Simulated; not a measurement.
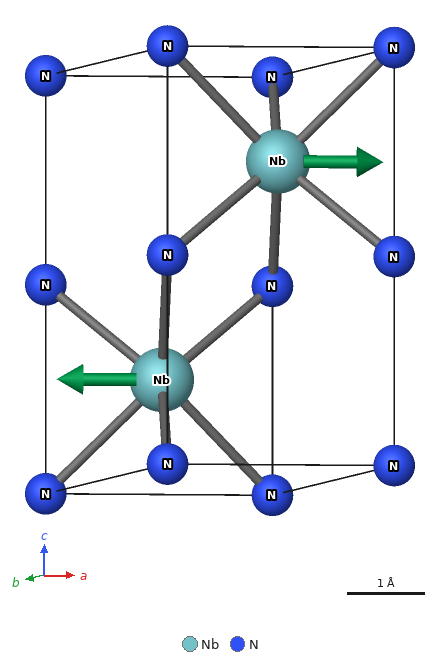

The lowest optical mode of a crystal of NbN, space group P6₃/mmc (No. 194), at the zone centre. Displacements are drawn as green arrows; their common scale and sign are arbitrary. Style: ball-and-stick. Shown: the cell of the calculation, from a free direction.

All numbers below come from an electronic-structure code, DFT PBE, scalar-relativistic, plane waves, PAW.

Input file:
```yaml
crystal:
  lattice:
    - [2.9848123821, 0.0, 0.0]
    - [-1.492406191, 2.5849233484, 0.0]
    - [0.0, 0.0, 5.5657146157]
  atoms:
    - { symbol: Nb, position: [0.3333333333, 0.6666666667, 0.25] }
    - { symbol: Nb, position: [0.6666666667, 0.3333333333, 0.75] }
    - { symbol: "N", position: [0.0, 0.0, 0.0] }
    - { symbol: "N", position: [0.0, 0.0, 0.5] }
basis:
  ecutwfc: 420
kpoints:
  mp_grid: { grid: [18, 18, 8] }
hamiltonian:
  xc: pbe
scf:
  occupations: { method: fermi_dirac, width: 0.15 }
output:
  eigenvalues: true
phonons:
  method: dfpt
  eigenvectors: true
  qmesh: [3, 3, 1]
  temperatures: { t_max: 1000, t_step: 100 }
  qpath:
    path:
      - [[0.0, 0.0, 0.0], [0.5, 0.0, 0.0], [0.33333333, 0.33333333, 0.0], [0.0, 0.0, 0.0], [0.0, 0.0, 0.5], [0.5, 0.0, 0.5], [0.33333333, 0.33333333, 0.5], [0.0, 0.0, 0.5]]
      - [[0.5, 0.0, 0.5], [0.5, 0.0, 0.0]]
      - [[0.33333333, 0.33333333, 0.5], [0.33333333, 0.33333333, 0.0]]
    npoints: 8
```

Command:
```bash
dft run input.yaml --threads 1 --pin off --max-ram 2560MiB --backend cpu --events-out ev --progress --plain --runs-dir out
```

The frequencies depend somewhat on the k-mesh and the smearing.

Question: Is the structure stable against all modes at this point?

Answer: Yes: this softest mode has a real frequency, and so have all others here. That speaks for this wave vector alone: the rest of the zone isn't judged here. This is the E₂g mode (doubly degenerate; one member of the set is drawn) at 168 cm⁻¹, the lowest optical level, Raman-active by symmetry. The N atoms stay at rest; atoms of one kind move against one another, with no net shift of their sublattice.

The PBE phonon run behind this took 37 min of wall time on one thread of Arm Neoverse V1, with a peak memory of 2.3 GiB. The host was shared, so the time is rough. The program was a development build.
